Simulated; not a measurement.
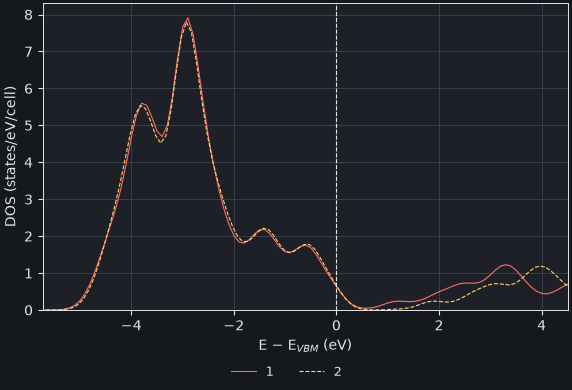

Total densities of states of rocksalt AgI, space group Fm-3m (No. 225), 2 atoms in the primitive cell (cubic a = 6.169 Å), by two methods on the same cell. The DOS curves are built from the levels of the k mesh with Gaussians 0.55 eV wide, which also blur the band edges; ripples of that width can come from the mesh. Each is counted from its own valence-band top.

### Which curve is which? The methods: r2SCAN, LDA.

1 is LDA; 2 is r2SCAN. LDA gives a gap of 0.52 eV and r2SCAN gives a gap of 1.26 eV.

Settings. LDA: all-electron LAPW, no spin polarisation, no spin-orbit coupling, 8×8×8 k mesh, Fermi-Dirac smearing of 0.05 eV. r2SCAN: all-electron LAPW, no spin polarisation, no spin-orbit coupling, 8×8×8 k mesh, Fermi-Dirac smearing of 0.05 eV.

Gaps are the smallest over all k points computed. The cell is at −1 GPa in r2SCAN and −5 GPa in LDA. Spin-orbit coupling is left out, which matters for I. LDA, GGA and most meta-GGA functionals understate gaps. The usual form of AgI is wurtzite or zincblende.

Wall time of the runs with 2 atoms in the input: LDA band structure, 18 s; r2SCAN band structure, 22 s. They ran on one thread of Arm Neoverse V1. The times give a sense of scale, and aren't a controlled comparison. The hosts were shared with other jobs. The program was a development build.
